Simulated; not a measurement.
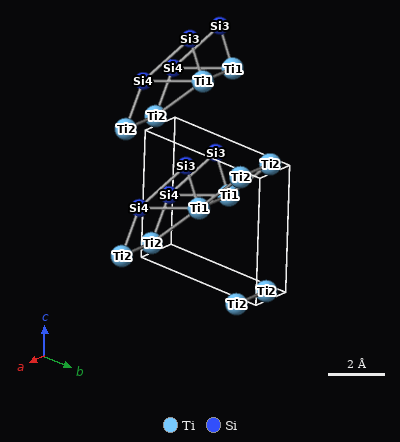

**Figure 1.** The input geometry (ball-and-stick view of the cell of the calculation, repeated 2 × 1 × 2, seen slightly off an axis; atoms are numbered from 1 in the order of the input).

# Geometry relaxation of TiSi (part 1 of 2)

TiSi (P1, 4 atoms in the cell), computed with DFT LDA, scalar-relativistic, plane waves, PAW, no spin polarisation.

The structure derives from a Materials Project entry. It belongs to a series of runs on one base structure; here: all atoms moved at random, sigma 0.4 A a component; relaxed back. Figures and captions count atoms from 1; the log counts them from 0 in places.

### Log
```
Warning: output.stress: scf.convergence.dr2_threshold = 1e-7 eV (the SCF's general default) is looser than the 4e-10 eV advised for a printed stress (1e-10 eV for each atom of the cell: 4). What an SCF threshold leaves in a stress goes as its square root, and in the free energy as the threshold itself, and one threshold admits the most on a small cell: of the crystals measured, under no hybrid functional and no lock of the moments, on runs that ended without the residual-converged pass, on stresses that held no estimate of that error, the worst erred by over 100 MPa in a component at 1e-7 eV an atom and by under 5 at 1e-10. Every solve of this run answers to scf.convergence.dr2_threshold, and the tensor of one is reported: a single SCF on the reported geometry and on this run's grids (its basis.xc_grid and basis.ecutrho_ratio typed), with scf.convergence.dr2_threshold at 4e-10 eV or tighter, prints it and tightens no other solve. Else set scf.convergence.dr2_threshold to 4e-10 eV or tighter. The threshold is an SCF's pass mark: one that does not reach it within its budget of iterations ends unconverged, or closes short of it on a stop that the run arms, and scf.convergence.dr2_threshold's page says what that costs each kind of run
Engine: dft, x86_64-unknown-linux-gnu
Pseudopotentials: kind: paw
Pseudopotential: Ti, paw, valence charge 12, recommended cutoff 420 eV (normal), Ti.paw
Pseudopotential: Si, paw, valence charge 4, recommended cutoff 420 eV (normal), Si.paw
Functional definition: SPW92
  exchange = slater_x
  correlation = pw_c
Crystal: 4 atoms, lattice volume = 55.045 Å³
Basis set: ecut = 420 eV, 1095 PW (Γ)
Bands: 20, of which v1, the nominal top of the filled ones, is band 16 counted from 1 (15 counted from 0)
Symmetry: 1 space group operations
Space group: P1 (ITA 1), of the structure as read, at distance tolerance 3.8e-5 Å
k-points: 388 of 768 (time reversal used)
Non-local potential: Ti, projectors of the file, l = 0: 3, l = 1: 2, l = 2: 3, l = 3: 1
Non-local potential: Si, projectors of the file, l = 0: 2, l = 1: 2, l = 2: 2
PAW form: soft (Blöchl's): semilocal exchange-correlation on the pseudo side does not see the compensation charge
PAW frozen core: Ti, regenerated for the run's functional, and the local potential with it (the file was generated under x = pbe(κ = 0.804, μ = 0.2195149727645171), c = pbe(β = 0.06672455060314922))
PAW frozen core: Si, regenerated for the run's functional, and the local potential with it (the file was generated under x = pbe(κ = 0.804, μ = 0.2195149727645171), c = pbe(β = 0.06672455060314922))
PAW one-centre angular grid: Ti, 590 points (default); XC on 64 Gauss nodes
PAW one-centre angular grid: Si, 110 points (default); XC on 64 Gauss nodes
Initial density: superposition of atomic densities (neutral atoms: chi_scale 0, normalization atom), corrected by the library's trained network
Initial wavefunctions: pseudopotential atomic-orbital guess
Functional: x = slater, c = lda
SCF iter   1: F=—  HF=-6108.821830 eV  |F-HF|=—  |Δ(HF+E_count)|=         —  Δρ=1.49e-2  dr2=1.08e-1  ethr=1.77e-3  ⟨swp⟩=4.8  Hψ=37304  notcnv=0
preconditioner: auto → Kerker (q_TF=auto, 2.492 Å⁻¹)  [metal: Δε(μ)=0.006 eV  Ē_g=4.942 eV  σ=0.150 eV  W_gap=0.02  n_scr=10 (ndim 8)  ℏωp=20.0 eV  f_vac=0.000  D(μ)=2.43/eV (n_scr^D=18)]
SCF iter   2: F=—  HF=-6108.804761 eV  |F-HF|=—  |Δ(HF+E_count)|=   1.71e-2  Δρ=8.14e-3  dr2=3.69e-2  ethr=3.39e-4  ⟨swp⟩=1.0  Hψ=10864  notcnv=0
SCF iter   3: F=—  HF=-6108.796848 eV  |F-HF|=—  |Δ(HF+E_count)|=   7.91e-3  Δρ=1.17e-3  dr2=9.56e-4  ethr=1.15e-4  ⟨swp⟩=2.0  Hψ=10182  notcnv=0
SCF iter   4: F=—  HF=-6108.796694 eV  |F-HF|=—  |Δ(HF+E_count)|=   1.55e-4  Δρ=3.18e-4  dr2=5.58e-5  ethr=2.99e-6  ⟨swp⟩=2.1  Hψ=10409  notcnv=0
SCF iter   5: F=—  HF=-6108.796687 eV  |F-HF|=—  |Δ(HF+E_count)|=   7.06e-6  Δρ=8.40e-5  dr2=3.42e-6  ethr=1.74e-7  ⟨swp⟩=2.8  Hψ=13248  notcnv=0
SCF iter   6: F=-6108.796686 eV  HF=-6108.796686 eV  |F-HF|=2.93e-7  |Δ(HF+E_count)|=   6.69e-7  Δρ=2.72e-5  dr2=4.60e-7  ethr=7.81e-9  ⟨swp⟩=10.9  Hψ=67957  notcnv=0
SCF 1 converged in 6 iterations: F = -6108.796686 eV  dr2 = 4.60e-7
  Residual-converged pass: ⟨swp⟩=1.1  Hψ=9332  notcnv=0  max |occ|·‖R‖ = 7.1e-9 eV (tolerance 1.0e-8 eV)  dr2=4.60e-7  dr2_onsite=6.91e-8  max |Δocc| = 2.0e-10
  greatest PAW one-centre occupation: 1.000 electrons in one spin orbital (limit 2), on the Ti atom at site 0 (counted from 0), in its partial waves of l = 1
relax step   1: F+E_penalty+E_count = -6108.79668555 eV  Δ(F+E_penalty+E_count) = +0.000e0 eV  max|allowed force component| = 2.761e1 eV/Å  Δτ_max = 0.0000 Å  (6 SCF iters, dr2 threshold 2.50e-6 eV, accepted)
Initial density: handed on by an earlier stage of this run
Initial wavefunctions: those handed on with the density
SCF iter   1: F=—  HF=-6116.858556 eV  |F-HF|=—  |Δ(HF+E_count)|=         —  Δρ=4.90e-2  dr2=2.11e0  ethr=3.10e-3  ⟨swp⟩=5.0  Hψ=35958  notcnv=0
preconditioner: auto → Kerker (q_TF=auto, 2.492 Å⁻¹)  [metal: Δε(μ)=0.003 eV  Ē_g=5.220 eV  σ=0.150 eV  W_gap=0.01  n_scr=10 (ndim 8)  ℏωp=20.0 eV  f_vac=0.000  D(μ)=3.32/eV (n_scr^D=32)]
SCF iter   2: F=—  HF=-6116.532344 eV  |F-HF|=—  |Δ(HF+E_count)|=   3.26e-1  Δρ=2.24e-2  dr2=5.22e-1  ethr=3.10e-3  ⟨swp⟩=2.4  Hψ=14071  notcnv=0
SCF iter   3: F=—  HF=-6116.412392 eV  |F-HF|=—  |Δ(HF+E_count)|=   1.20e-1  Δρ=4.04e-3  dr2=1.93e-2  ethr=1.63e-3  ⟨swp⟩=2.0  Hψ=11726  notcnv=0
SCF iter   4: F=—  HF=-6116.406905 eV  |F-HF|=—  |Δ(HF+E_count)|=   5.49e-3  Δρ=1.26e-3  dr2=1.41e-3  ethr=6.04e-5  ⟨swp⟩=2.0  Hψ=10623  notcnv=0
SCF iter   5: F=—  HF=-6116.406558 eV  |F-HF|=—  |Δ(HF+E_count)|=   3.47e-4  Δρ=3.21e-4  dr2=6.12e-5  ethr=4.42e-6  ⟨swp⟩=2.0  Hψ=10648  notcnv=0
SCF iter   6: F=-6116.406540 eV  HF=-6116.406542 eV  |F-HF|=1.84e-6  |Δ(HF+E_count)|=   1.56e-5  Δρ=7.34e-5  dr2=3.55e-6  ethr=1.91e-7  ⟨swp⟩=11.8  Hψ=71155  notcnv=0
SCF 2 converged in 6 iterations: F = -6116.406540 eV  dr2 = 3.55e-6
  greatest PAW one-centre occupation: 0.999 electrons in one spin orbital (limit 2), on the Ti atom at site 1 (counted from 0), in its partial waves of l = 0
relax step   2: F+E_penalty+E_count = -6116.40654008 eV  Δ(F+E_penalty+E_count) = -7.610e0 eV  max|allowed force component| = 1.087e1 eV/Å  Δτ_max = 0.1946 Å  (6 SCF iters, dr2 threshold 1.00e-4 eV, accepted)
iter 1 solved again at ethr=2.70e-3 eV; its pass at ethr=3.10e-3 eV (dr2=8.65e-1 eV) is discarded
SCF iter   1: F=—  HF=-6119.245166 eV  |F-HF|=—  |Δ(HF+E_count)|=         —  Δρ=3.29e-2  dr2=8.72e-1  ethr=2.70e-3  ⟨swp⟩=1.0  Hψ=42138  notcnv=0
preconditioner: auto → Kerker (q_TF=auto, 2.492 Å⁻¹)  [metal: Δε(μ)=0.002 eV  Ē_g=5.228 eV  σ=0.150 eV  W_gap=0.01  n_scr=10 (ndim 8)  ℏωp=20.0 eV  f_vac=0.000  D(μ)=2.63/eV (n_scr^D=30)]
SCF iter   2: F=—  HF=-6119.071539 eV  |F-HF|=—  |Δ(HF+E_count)|=   1.74e-1  Δρ=1.69e-2  dr2=2.78e-1  ethr=2.70e-3  ⟨swp⟩=2.0  Hψ=9154  notcnv=0
SCF iter   3: F=—  HF=-6118.990297 eV  |F-HF|=—  |Δ(HF+E_count)|=   8.12e-2  Δρ=2.70e-3  dr2=7.33e-3  ethr=8.69e-4  ⟨swp⟩=2.0  Hψ=12145  notcnv=0
SCF iter   4: F=—  HF=-6118.988260 eV  |F-HF|=—  |Δ(HF+E_count)|=   2.04e-3  Δρ=9.76e-4  dr2=6.25e-4  ethr=2.29e-5  ⟨swp⟩=2.1  Hψ=11204  notcnv=0
SCF iter   5: F=—  HF=-6118.988110 eV  |F-HF|=—  |Δ(HF+E_count)|=   1.50e-4  Δρ=2.40e-4  dr2=3.68e-5  ethr=1.95e-6  ⟨swp⟩=2.0  Hψ=10472  notcnv=0
SCF iter   6: F=-6118.988099 eV  HF=-6118.988099 eV  |F-HF|=7.46e-7  |Δ(HF+E_count)|=   1.07e-5  Δρ=4.50e-5  dr2=1.25e-6  ethr=1.15e-7  ⟨swp⟩=11.0  Hψ=69435  notcnv=0
SCF 3 converged in 6 iterations: F = -6118.988099 eV  dr2 = 1.25e-6
relax step   3: F+E_penalty+E_count = -6118.98809865 eV  Δ(F+E_penalty+E_count) = -2.582e0 eV  max|allowed force component| = 3.469e0 eV/Å  Δτ_max = 0.1946 Å  (6 SCF iters, dr2 threshold 1.00e-4 eV, accepted)
iter 1 solved again at ethr=1.11e-3 eV; its pass at ethr=3.10e-3 eV (dr2=3.54e-1 eV) is discarded
SCF iter   1: F=—  HF=-6119.928194 eV  |F-HF|=—  |Δ(HF+E_count)|=         —  Δρ=2.22e-2  dr2=3.56e-1  ethr=1.11e-3  ⟨swp⟩=1.0  Hψ=42850  notcnv=0
preconditioner: auto → Kerker (q_TF=auto, 2.492 Å⁻¹)  [metal: Δε(μ)=0.001 eV  Ē_g=5.258 eV  σ=0.150 eV  W_gap=0.00  n_scr=10 (ndim 8)  ℏωp=20.0 eV  f_vac=0.000  D(μ)=2.50/eV (n_scr^D=18)]
SCF iter   2: F=—  HF=-6119.858682 eV  |F-HF|=—  |Δ(HF+E_count)|=   6.95e-2  Δρ=1.23e-2  dr2=1.29e-1  ethr=1.11e-3  ⟨swp⟩=1.0  Hψ=7774  notcnv=0
SCF iter   3: F=—  HF=-6119.820856 eV  |F-HF|=—  |Δ(HF+E_count)|=   3.78e-2  Δρ=1.47e-3  dr2=1.53e-3  ethr=4.03e-4  ⟨swp⟩=2.0  Hψ=10677  notcnv=0
SCF iter   4: F=—  HF=-6119.820527 eV  |F-HF|=—  |Δ(HF+E_count)|=   3.29e-4  Δρ=6.11e-4  dr2=1.99e-4  ethr=4.78e-6  ⟨swp⟩=2.1  Hψ=11190  notcnv=0
SCF iter   5: F=—  HF=-6119.820480 eV  |F-HF|=—  |Δ(HF+E_count)|=   4.68e-5  Δρ=1.37e-4  dr2=1.18e-5  ethr=6.21e-7  ⟨swp⟩=2.0  Hψ=10475  notcnv=0
SCF iter   6: F=-6119.820476 eV  HF=-6119.820476 eV  |F-HF|=1.48e-7  |Δ(HF+E_count)|=   3.54e-6  Δρ=2.66e-5  dr2=3.09e-7  ethr=3.70e-8  ⟨swp⟩=10.2  Hψ=66275  notcnv=0
SCF 4 converged in 6 iterations: F = -6119.820476 eV  dr2 = 3.09e-7
  Residual-converged pass: ⟨swp⟩=1.0  Hψ=9329  notcnv=0  max |occ|·‖R‖ = 7.1e-9 eV (tolerance 1.0e-8 eV)  dr2=3.09e-7  dr2_onsite=6.17e-8  max |Δocc| = 7.4e-11
relax step   4: F+E_penalty+E_count = -6119.82047633 eV  Δ(F+E_penalty+E_count) = -8.324e-1 eV  max|allowed force component| = 1.132e0 eV/Å  Δτ_max = 0.1992 Å  (6 SCF iters, dr2 threshold 1.00e-4 eV, accepted)
iter 1 solved again at ethr=4.79e-4 eV; its pass at ethr=3.10e-3 eV (dr2=1.53e-1 eV) is discarded
SCF iter   1: F=—  HF=-6120.125306 eV  |F-HF|=—  |Δ(HF+E_count)|=         —  Δρ=2.11e-2  dr2=1.52e-1  ethr=4.79e-4  ⟨swp⟩=1.0  Hψ=42429  notcnv=0
preconditioner: auto → Kerker (q_TF=auto, 2.492 Å⁻¹)  [metal: Δε(μ)=0.001 eV  Ē_g=5.284 eV  σ=0.150 eV  W_gap=0.00  n_scr=10 (ndim 8)  ℏωp=20.0 eV  f_vac=0.000  D(μ)=2.60/eV (n_scr^D=30)]
SCF iter   2: F=—  HF=-6120.103493 eV  |F-HF|=—  |Δ(HF+E_count)|=   2.18e-2  Δρ=1.12e-2  dr2=4.42e-2  ethr=4.76e-4  ⟨swp⟩=1.0  Hψ=7760  notcnv=0
SCF iter   3: F=—  HF=-6120.094387 eV  |F-HF|=—  |Δ(HF+E_count)|=   9.11e-3  Δρ=1.24e-3  dr2=1.01e-3  ethr=1.38e-4  ⟨swp⟩=2.6  Hψ=11914  notcnv=0
SCF iter   4: F=—  HF=-6120.094145 eV  |F-HF|=—  |Δ(HF+E_count)|=   2.41e-4  Δρ=3.14e-4  dr2=4.63e-5  ethr=3.14e-6  ⟨swp⟩=2.0  Hψ=10435  notcnv=0
iter 5 did not close the SCF: its close was put off for the readings that it lacked (scf_convergence_deferred on its scf_iter line)
SCF iter   5: F=-6120.094133 eV  HF=-6120.094137 eV  |F-HF|=4.52e-6  |Δ(HF+E_count)|=   8.17e-6  Δρ=9.23e-5  dr2=5.09e-6  ethr=1.45e-7  ⟨swp⟩=2.6  Hψ=13618  notcnv=0
SCF iter   6: F=-6120.094136 eV  HF=-6120.094136 eV  |F-HF|=1.39e-7  |Δ(HF+E_count)|=   1.23e-6  Δρ=2.10e-5  dr2=2.32e-7  ethr=1.59e-8  ⟨swp⟩=6.6  Hψ=54100  notcnv=0
SCF 5 converged in 6 iterations: F = -6120.094136 eV  dr2 = 2.32e-7
relax step   5: F+E_penalty+E_count = -6120.09413594 eV  Δ(F+E_penalty+E_count) = -2.737e-1 eV  max|allowed force component| = 6.486e-1 eV/Å  Δτ_max = 0.2000 Å  (6 SCF iters, dr2 threshold 1.00e-4 eV, accepted)
iter 1 solved again at ethr=4.94e-4 eV; its pass at ethr=3.10e-3 eV (dr2=1.58e-1 eV) is discarded
SCF iter   1: F=—  HF=-6120.346396 eV  |F-HF|=—  |Δ(HF+E_count)|=         —  Δρ=2.13e-2  dr2=1.58e-1  ethr=4.94e-4  ⟨swp⟩=1.0  Hψ=42975  notcnv=0
preconditioner: auto → Kerker (q_TF=auto, 2.492 Å⁻¹)  [metal: Δε(μ)=0.002 eV  Ē_g=5.338 eV  σ=0.150 eV  W_gap=0.01  n_scr=10 (ndim 8)  ℏωp=20.0 eV  f_vac=0.000  D(μ)=2.26/eV (n_scr^D=14)]
SCF iter   2: F=—  HF=-6120.320433 eV  |F-HF|=—  |Δ(HF+E_count)|=   2.60e-2  Δρ=1.15e-2  dr2=5.30e-2  ethr=4.94e-4  ⟨swp⟩=1.0  Hψ=7760  notcnv=0
SCF iter   3: F=—  HF=-6120.308653 eV  |F-HF|=—  |Δ(HF+E_count)|=   1.18e-2  Δρ=9.94e-4  dr2=7.23e-4  ethr=1.66e-4  ⟨swp⟩=2.0  Hψ=10213  notcnv=0
SCF iter   4: F=—  HF=-6120.308516 eV  |F-HF|=—  |Δ(HF+E_count)|=   1.37e-4  Δρ=3.44e-4  dr2=3.69e-5  ethr=2.26e-6  ⟨swp⟩=2.0  Hψ=10741  notcnv=0
iter 5 did not close the SCF: its close was put off for the readings that it lacked (scf_convergence_deferred on its scf_iter line)
SCF iter   5: F=-6120.308509 eV  HF=-6120.308513 eV  |F-HF|=3.64e-6  |Δ(HF+E_count)|=   2.47e-6  Δρ=9.00e-5  dr2=4.07e-6  ethr=1.15e-7  ⟨swp⟩=2.9  Hψ=14618  notcnv=0
SCF iter   6: F=-6120.308512 eV  HF=-6120.308512 eV  |F-HF|=6.58e-8  |Δ(HF+E_count)|=   1.04e-6  Δρ=1.77e-5  dr2=1.47e-7  ethr=1.27e-8  ⟨swp⟩=6.9  Hψ=54250  notcnv=0
SCF 6 converged in 6 iterations: F = -6120.308512 eV  dr2 = 1.47e-7
  greatest PAW one-centre occupation: 0.999 electrons in one spin orbital (limit 2), on the Ti atom at site 0 (counted from 0), in its partial waves of l = 0
relax step   6: F+E_penalty+E_count = -6120.30851199 eV  Δ(F+E_penalty+E_count) = -2.144e-1 eV  max|allowed force component| = 4.741e-1 eV/Å  Δτ_max = 0.1952 Å  (6 SCF iters, dr2 threshold 4.48e-5 eV, accepted)
iter 1 solved again at ethr=3.61e-4 eV; its pass at ethr=3.10e-3 eV (dr2=1.15e-1 eV) is discarded
SCF iter   1: F=—  HF=-6120.355909 eV  |F-HF|=—  |Δ(HF+E_count)|=         —  Δρ=2.13e-2  dr2=1.16e-1  ethr=3.61e-4  ⟨swp⟩=1.0  Hψ=44290  notcnv=0
preconditioner: auto → Kerker (q_TF=auto, 2.492 Å⁻¹)  [metal: Δε(μ)=0.003 eV  Ē_g=5.354 eV  σ=0.150 eV  W_gap=0.01  n_scr=10 (ndim 8)  ℏωp=20.0 eV  f_vac=0.000  D(μ)=2.22/eV (n_scr^D=14)]
SCF iter   2: F=—  HF=-6120.337174 eV  |F-HF|=—  |Δ(HF+E_count)|=   1.87e-2  Δρ=1.13e-2  dr2=3.55e-2  ethr=3.61e-4  ⟨swp⟩=1.0  Hψ=7760  notcnv=0
SCF iter   3: F=—  HF=-6120.330687 eV  |F-HF|=—  |Δ(HF+E_count)|=   6.49e-3  Δρ=1.10e-3  dr2=7.76e-4  ethr=1.11e-4  ⟨swp⟩=2.5  Hψ=12296  notcnv=0
SCF iter   4: F=—  HF=-6120.330507 eV  |F-HF|=—  |Δ(HF+E_count)|=   1.80e-4  Δρ=3.14e-4  dr2=3.48e-5  ethr=2.42e-6  ⟨swp⟩=2.0  Hψ=10438  notcnv=0
iter 5 did not close the SCF: its close was put off for the readings that it lacked (scf_convergence_deferred on its scf_iter line)
SCF iter   5: F=-6120.330501 eV  HF=-6120.330501 eV  |F-HF|=3.58e-7  |Δ(HF+E_count)|=   6.07e-6  Δρ=4.00e-5  dr2=7.78e-7  ethr=1.09e-7  ⟨swp⟩=2.2  Hψ=10552  notcnv=0
SCF iter   6: F=-6120.330501 eV  HF=-6120.330501 eV  |F-HF|=2.93e-8  |Δ(HF+E_count)|=   1.72e-7  Δρ=1.03e-5  dr2=4.75e-8  ethr=2.43e-9  ⟨swp⟩=6.3  Hψ=50400  notcnv=0
SCF 7 converged in 6 iterations: F = -6120.330501 eV  dr2 = 4.75e-8
relax step   7: F+E_penalty+E_count = -6120.33050071 eV  Δ(F+E_penalty+E_count) = -2.199e-2 eV  max|allowed force component| = 6.218e-1 eV/Å  Δτ_max = 0.1936 Å  (6 SCF iters, dr2 threshold 7.38e-5 eV, accepted)
SCF iter   1: F=—  HF=-6120.467791 eV  |F-HF|=—  |Δ(HF+E_count)|=         —  Δρ=1.57e-2  dr2=1.15e-1  ethr=2.83e-3  ⟨swp⟩=5.2  Hψ=29057  notcnv=0
preconditioner: auto → Kerker (q_TF=auto, 2.492 Å⁻¹)  [metal: Δε(μ)=0.004 eV  Ē_g=5.352 eV  σ=0.150 eV  W_gap=0.01  n_scr=10 (ndim 8)  ℏωp=20.0 eV  f_vac=0.000  D(μ)=2.25/eV (n_scr^D=14)]
SCF iter   2: F=—  HF=-6120.449232 eV  |F-HF|=—  |Δ(HF+E_count)|=   1.86e-2  Δρ=8.71e-3  dr2=4.08e-2  ethr=3.61e-4  ⟨swp⟩=1.0  Hψ=10864  notcnv=0
SCF iter   3: F=—  HF=-6120.439022 eV  |F-HF|=—  |Δ(HF+E_count)|=   1.02e-2  Δρ=7.82e-4  dr2=4.29e-4  ethr=1.27e-4  ⟨swp⟩=2.0  Hψ=10501  notcnv=0
SCF iter   4: F=—  HF=-6120.438941 eV  |F-HF|=—  |Δ(HF+E_count)|=   8.10e-5  Δρ=3.25e-4  dr2=4.41e-5  ethr=1.34e-6  ⟨swp⟩=2.1  Hψ=11119  notcnv=0
iter 5 did not close the SCF: its close was put off for the readings that it lacked (scf_convergence_deferred on its scf_iter line)
SCF iter   5: F=-6120.438930 eV  HF=-6120.438933 eV  |F-HF|=3.43e-6  |Δ(HF+E_count)|=   8.19e-6  Δρ=9.10e-5  dr2=4.83e-6  ethr=1.38e-7  ⟨swp⟩=2.4  Hψ=11748  notcnv=0
SCF iter   6: F=-6120.438932 eV  HF=-6120.438932 eV  |F-HF|=6.06e-8  |Δ(HF+E_count)|=   1.31e-6  Δρ=1.71e-5  dr2=1.28e-7  ethr=1.51e-8  ⟨swp⟩=6.8  Hψ=54471  notcnv=0
SCF 8 converged in 6 iterations: F = -6120.438932 eV  dr2 = 1.28e-7
relax step   8: F+E_penalty+E_count = -6120.43893192 eV  Δ(F+E_penalty+E_count) = -1.084e-1 eV  max|allowed force component| = 2.103e-2 eV/Å  Δτ_max = 0.1630 Å  (6 SCF iters, dr2 threshold 1.00e-4 eV, accepted)
iter 1 solved again at ethr=4.00e-10 eV; its pass at ethr=3.10e-3 eV (dr2=1.28e-7 eV) is discarded
SCF iter   1: F=—  HF=-6120.438932 eV  |F-HF|=—  |Δ(HF+E_count)|=         —  Δρ=1.71e-5  dr2=1.28e-7  ethr=4.00e-10  ⟨swp⟩=1.0  Hψ=24832  notcnv=0
preconditioner: auto → Kerker (q_TF=auto, 2.492 Å⁻¹)  [metal: Δε(μ)=0.005 eV  Ē_g=5.367 eV  σ=0.150 eV  W_gap=0.02  n_scr=10 (ndim 8)  ℏωp=20.0 eV  f_vac=0.000  D(μ)=2.24/eV (n_scr^D=14)]
iter 2 did not close the SCF: its close was put off for the readings that it lacked (scf_convergence_deferred on its scf_iter line)
SCF iter   2: F=-6120.438932 eV  HF=-6120.438932 eV  |F-HF|=2.14e-8  |Δ(HF+E_count)|=   1.93e-8  Δρ=9.92e-6  dr2=5.17e-8  ethr=4.00e-10  ⟨swp⟩=1.0  Hψ=7760  notcnv=0
iter 3 did not close the SCF: its close was put off for the readings that it lacked (scf_convergence_deferred on its scf_iter line)
SCF iter   3: F=-6120.438932 eV  HF=-6120.438932 eV  |F-HF|=1.63e-9  |Δ(HF+E_count)|=   1.04e-8  Δρ=1.92e-6  dr2=2.91e-9  ethr=1.62e-10  ⟨swp⟩=2.1  Hψ=9665  notcnv=0
iter 4 did not close the SCF: its close was put off for the readings that it lacked (scf_convergence_deferred on its scf_iter line)
SCF iter   4: F=-6120.438932 eV  HF=-6120.438932 eV  |F-HF|=6.00e-11  |Δ(HF+E_count)|=  7.11e-10  Δρ=4.00e-7  dr2=8.53e-11  ethr=9.09e-12  ⟨swp⟩=2.0  Hψ=10495  notcnv=0
iter 5 did not close the SCF: its close was put off for the readings that it lacked (scf_convergence_deferred on its scf_iter line)
SCF iter   5: F=-6120.438932 eV  HF=-6120.438932 eV  |F-HF|=4.55e-12  |Δ(HF+E_count)|=  1.27e-11  Δρ=1.07e-7  dr2=4.56e-12  ethr=1.00e-12  ⟨swp⟩=2.1  Hψ=9422  notcnv=0
SCF iter   6: F=-6120.438932 eV  HF=-6120.438932 eV  |F-HF|=1.82e-12  |Δ(HF+E_count)|=  3.64e-12  Δρ=1.58e-8  dr2=1.22e-13  ethr=1.00e-12  ⟨swp⟩=3.7  Hψ=29780  notcnv=0
SCF 9 converged in 6 iterations: F = -6120.438932 eV  dr2 = 1.22e-13
relax step   9: F+E_penalty+E_count = -6120.43893195 eV  Δ(F+E_penalty+E_count) = -3.016e-8 eV  max|allowed force component| = 2.080e-2 eV/Å  Δτ_max = 0.0000 Å  (6 SCF iters, accepted)
SCF iter   1: F=—  HF=-6120.440330 eV  |F-HF|=—  |Δ(HF+E_count)|=         —  Δρ=2.22e-3  dr2=2.90e-3  ethr=1.18e-4  ⟨swp⟩=2.9  Hψ=21003  notcnv=0
preconditioner: auto → Kerker (q_TF=auto, 2.492 Å⁻¹)  [metal: Δε(μ)=0.017 eV  Ē_g=5.368 eV  σ=0.150 eV  W_gap=0.06  n_scr=10 (ndim 8)  ℏωp=20.0 eV  f_vac=0.000  D(μ)=2.21/eV (n_scr^D=14)]
SCF iter   2: F=—  HF=-6120.439903 eV  |F-HF|=—  |Δ(HF+E_count)|=   4.26e-4  Δρ=1.27e-3  dr2=1.10e-3  ethr=9.06e-6  ⟨swp⟩=1.0  Hψ=10868  notcnv=0
SCF iter   3: F=—  HF=-6120.439637 eV  |F-HF|=—  |Δ(HF+E_count)|=   2.66e-4  Δρ=1.16e-4  dr2=4.67e-6  ethr=3.44e-6  ⟨swp⟩=2.0  Hψ=10534  notcnv=0
SCF iter   4: F=—  HF=-6120.439635 eV  |F-HF|=—  |Δ(HF+E_count)|=   2.00e-6  Δρ=4.60e-5  dr2=9.79e-7  ethr=1.46e-8  ⟨swp⟩=2.6  Hψ=13217  notcnv=0
SCF iter   5: F=—  HF=-6120.439635 eV  |F-HF|=—  |Δ(HF+E_count)|=   1.65e-7  Δρ=2.13e-5  dr2=2.05e-7  ethr=3.06e-9  ⟨swp⟩=2.4  Hψ=11032  notcnv=0
SCF iter   6: F=-6120.439635 eV  HF=-6120.439635 eV  |F-HF|=7.15e-9  |Δ(HF+E_count)|=   6.16e-8  Δρ=3.94e-6  dr2=1.10e-8  ethr=3.13e-10  ⟨swp⟩=8.1  Hψ=48622  notcnv=0
SCF 10 converged in 6 iterations: F = -6120.439635 eV  dr2 = 1.10e-8
relax step  10: F+E_penalty+E_count = -6120.43963497 eV  Δ(F+E_penalty+E_count) = -7.030e-4 eV  max|allowed force component| = 3.325e-3 eV/Å  Δτ_max = 0.0242 Å  (6 SCF iters, accepted)
```

The LDA relaxation behind this (4 atoms in its input) took 2.6 min of wall time on one thread of AMD EPYC 9R45 (Zen 5), with a peak memory of 0.79 GiB. The command was `dft run input.yaml --threads 1 --pin off --max-ram 2560MiB --backend cpu --events-out ev --progress --plain --runs-dir out`. The host was shared, so the time is rough. The program was a development build.
